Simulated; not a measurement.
# Density-of-states calculation, with input and output: NiF$_{2}$ (part 2 of 2)

Continued. System: NiF$_{2}$ (P4₂/mnm, 12 atoms in the cell). Method: DFT with r2SCAN, PAW plane waves, Ueff = 3.38 eV on Ni d, spin-polarised; cutoff 500 eV, 2×4×6 k-mesh, Fermi–Dirac smearing, collinear spins. The structure derives from an entry of the Crystallography Open Database. It belongs to a series of runs on one base structure; here: another self-consistent electronic state.

Geometry of the input (Å; fractional positions):
```
9.4187  0.0000  0.0000
0.0000  4.7093  0.0000
0.0000  0.0000  3.1225
Ni 0.0000  0.0000  0.0000
Ni 0.5000  0.0000  0.0000
Ni 0.2500  0.5000  0.5000
Ni 0.7500  0.5000  0.5000
F  0.1510  0.3020  0.0000
F  0.6510  0.3020  0.0000
F  0.0990  0.8020  0.5000
F  0.5990  0.8020  0.5000
F  0.3490  0.6980  0.0000
F  0.8490  0.6980  0.0000
F  0.4010  0.1980  0.5000
F  0.9010  0.1980  0.5000
```

**Output, continued**
```
--- Stress (GPa, compression-positive) ---
       -3.412623       0.000000       0.000000
        0.000000      -3.412572       0.000000
        0.000000       0.000000      -4.881463
  P = ⅓ Tr σ = -3.9022 GPa (-39.022 kbar)
--- Band table (eV; the first three rows and the last of 48) ---
  k-point 0 ↑: bands = ["-102.4849", "-102.4849", "-99.0643", "-99.0643", "-61.4306", "-61.4304", "-61.3455", "-61.3455", "-61.3323", "-61.3323", "-58.1296", "-58.1294", "-58.1259", "-58.1259", "-58.0951", "-58.0951", "-18.5399", "-18.2282", "-18.2106", "-17.8981", "-17.8382", "-17.8160", "-17.7553", "-17.6776", "-1.4960", "-1.2611", "-0.7971", "-0.7953", "-0.6994", "-0.5399", "-0.0323", "0.1309", "0.8605", "0.9469", "0.9518", "1.1415", "1.1485", "1.2121", "1.2596", "1.4135", "1.4579", "1.6921", "2.0920", "2.3351", "2.4015", "2.4592", "2.4658", "2.4905", "2.5987", "2.7307", "2.8583", "2.8617", "2.8936", "3.2149", "3.2482", "3.3168", "3.3675", "3.4483", "3.6189", "3.7026", "4.1225", "4.1559", "4.1754", "4.3205", "9.8033", "9.8515", "10.2607", "10.2614", "10.4225", "12.3793", "12.4041", "15.6465", "15.6501", "16.5024", "16.8502", "16.9151", "18.8983", "19.1019", "19.1249", "19.7297", "20.6325", "21.6209"]
  k-point 1 ↑: bands = ["-102.4848", "-102.4848", "-99.0642", "-99.0642", "-61.4325", "-61.4323", "-61.3454", "-61.3454", "-61.3321", "-61.3320", "-58.1319", "-58.1316", "-58.1256", "-58.1256", "-58.0949", "-58.0949", "-18.4567", "-18.1752", "-18.1584", "-17.9052", "-17.8427", "-17.8146", "-17.7500", "-17.6815", "-1.2920", "-1.1805", "-0.8184", "-0.7999", "-0.4751", "-0.3020", "0.1381", "0.1735", "0.5684", "0.5897", "0.9309", "0.9485", "1.0061", "1.0514", "1.2452", "1.3042", "1.4751", "1.4974", "1.8309", "2.0810", "2.1376", "2.3904", "2.4580", "2.5324", "2.5838", "2.7015", "2.8188", "2.9928", "3.0945", "3.1356", "3.2407", "3.4087", "3.4566", "3.5126", "3.6197", "3.6742", "3.8308", "3.8995", "4.1117", "4.2729", "9.8970", "10.0890", "10.1468", "10.3865", "10.6963", "12.9826", "13.0036", "16.3975", "16.4026", "16.6707", "17.3787", "17.4193", "19.0256", "19.1817", "19.2059", "19.8369", "19.9464", "20.9039"]
  k-point 2 ↑: bands = ["-102.4847", "-102.4846", "-99.0640", "-99.0640", "-61.4360", "-61.4359", "-61.3452", "-61.3452", "-61.3316", "-61.3316", "-58.1363", "-58.1361", "-58.1250", "-58.1250", "-58.0946", "-58.0946", "-18.2546", "-18.0552", "-18.0372", "-17.9353", "-17.8643", "-17.8356", "-17.7382", "-17.6988", "-1.0765", "-0.9810", "-0.5960", "-0.5883", "-0.2787", "-0.1146", "-0.0602", "0.1866", "0.2129", "0.6025", "0.6733", "0.7109", "0.7967", "0.9713", "1.0411", "1.2761", "1.4149", "1.5589", "1.5727", "1.7914", "1.8308", "2.1473", "2.2677", "2.3622", "2.3706", "2.5604", "2.7576", "2.8595", "3.0093", "3.0792", "3.1576", "3.3653", "3.4046", "3.4320", "3.5964", "3.7449", "3.8164", "3.8905", "4.0491", "4.1399", "9.8419", "9.9117", "10.2235", "10.3812", "12.6151", "14.3505", "14.3805", "16.5126", "17.6146", "17.6700", "18.0498", "18.0643", "18.6147", "19.2819", "19.4623", "19.5906", "19.6010", "19.8159"]
  k-point 23 ↓: bands = ["-102.4846", "-102.4846", "-99.0639", "-99.0639", "-61.4377", "-61.4377", "-61.3451", "-61.3451", "-61.3313", "-61.3313", "-58.1385", "-58.1385", "-58.1247", "-58.1247", "-58.0945", "-58.0945", "-18.0316", "-18.0316", "-17.9324", "-17.9324", "-17.9074", "-17.9074", "-17.7407", "-17.7407", "-0.8989", "-0.8989", "-0.6697", "-0.6697", "-0.5431", "-0.5431", "-0.0285", "-0.0285", "0.0223", "0.0223", "0.3135", "0.3135", "1.1458", "1.1458", "1.4027", "1.4027", "1.5971", "1.5971", "1.9411", "1.9411", "2.2455", "2.2455", "2.3131", "2.3131", "2.5054", "2.5054", "2.7310", "2.7310", "2.8480", "2.8480", "3.0947", "3.0947", "3.3729", "3.3729", "3.6258", "3.6258", "3.9760", "3.9760", "4.0987", "4.0987", "9.8579", "9.8579", "10.3811", "10.3811", "15.2923", "15.2923", "15.7439", "15.7439", "16.6951", "16.6951", "16.7278", "16.7278", "18.6740", "18.6740", "18.7641", "18.7641", "19.4472", "19.4472"]
Occupation matrices written to [file]
--- Löwdin populations: 12 sites ---
  site symbol       q [e]    m [muB]
     0     Ni     16.5600     1.8047
     1     Ni     16.5600    -1.8047
     2     Ni     16.5600     1.8047
     3     Ni     16.5600    -1.8047
     4      F      7.6734     0.0904
     5      F      7.6734    -0.0904
     6      F      7.6734     0.0904
     7      F      7.6734    -0.0904
     8      F      7.6718     0.0313
     9      F      7.6718    -0.0313
    10      F      7.6718    -0.0313
    11      F      7.6718     0.0313
  spilling = 0.002961 (of n_electrons = 128.000000)
--- Bader charges: 12 sites ---
  site symbol  charge [e]  shift [e]    m [muB]
     0     Ni      1.5245     0.0055     1.8274
     1     Ni      1.5245     0.0055    -1.8274
     2     Ni      1.5245     0.0055     1.8274
     3     Ni      1.5245     0.0055    -1.8274
     4      F     -0.7628     0.0027     0.0790
     5      F     -0.7628     0.0027    -0.0790
     6      F     -0.7628     0.0027     0.0790
     7      F     -0.7628     0.0027    -0.0790
     8      F     -0.7617     0.0027     0.0292
     9      F     -0.7617     0.0027    -0.0292
    10      F     -0.7617     0.0027    -0.0292
    11      F     -0.7617     0.0027     0.0292
  estimated error of the sums over rays = 2.0e-4 e
```

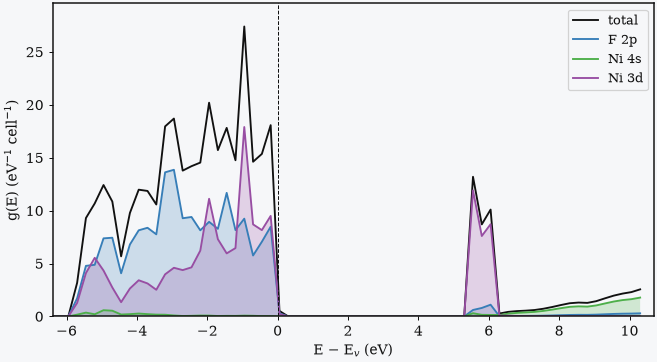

Density of states (projected on Löwdin-orthogonalised atomic shells), with energies from the valence-band top. There is a gap of 5.43 eV on the k-point mesh.

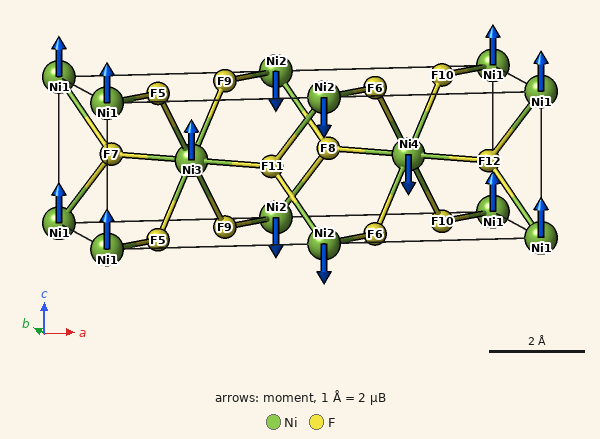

Magnetic moments of the sites as blue arrows (ball-and-stick view of the cell of the calculation, seen slightly off an axis; atoms are numbered from 1 in the order of the input); small moments hardly show. The run is collinear, so the axis drawn is arbitrary. Site moments: Ni1, Ni3 (1.77 μB); Ni2, Ni4 (−1.77 μB); F6, F8 (−0.07 μB); F5, F7 (0.07 μB). They are counted near the atoms and needn't add up to the moment of the cell.

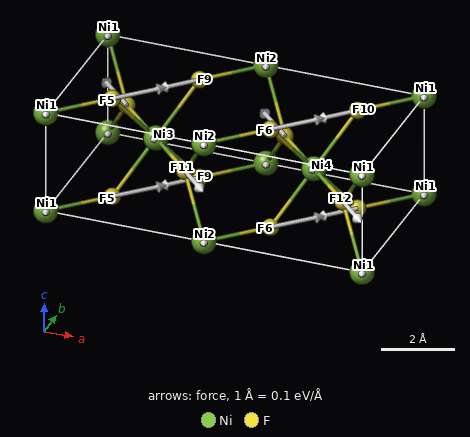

Forces on the atoms as white arrows (ball-and-stick view of the cell of the calculation, seen at an oblique angle; atoms are numbered from 1 in the order of the input). The largest act on F5, F6, F7, F8 (0.17 eV/Å); F9, F10, F11, F12 (0.13 eV/Å). The geometry is not a stationary point of this energy.

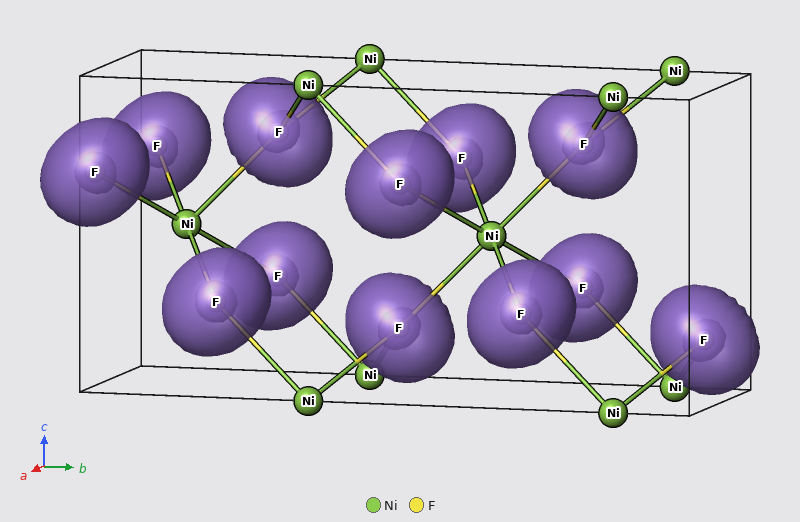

Isosurface of the ELF at 0.7 (purple), seen slightly off an axis. Only the valence region is drawn (cores and ρ < 0.01 e/Å³ removed). Sticks mark near contacts. The outline is the cell set on symmetry axes of the magnetic structure. Along the contacts the grid gives the following. Ni–F (2.01 Å): the ELF is about 0.10 at the midpoint. The fields are those of the smooth PAW valence density.

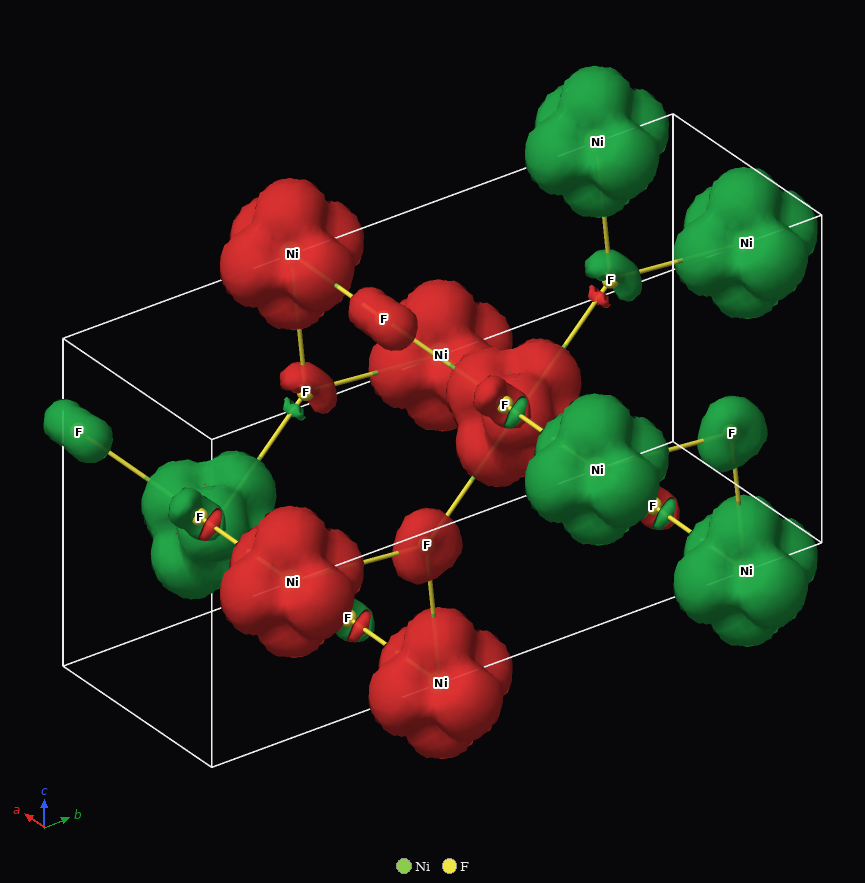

Isosurfaces of the spin density (up minus down) at +0.08 (green) and −0.08 e/Å³ (red), seen at an oblique angle. Sticks mark near contacts. The outline is the cell set on symmetry axes of the magnetic structure. The cell of the calculation (12 atoms) carries 0.0 μB net.

Timing: the run behind this (12 atoms in its input) needed 2.9 min of wall time on 2 threads of Intel Xeon Platinum 8259CL (Skylake/Cascade Lake). The command was `dft run input.yaml --threads 2 --pin off --max-ram 5120MiB --backend cpu --events-out ev --progress --plain --runs-dir out`. The host was shared, and the program was a development build.
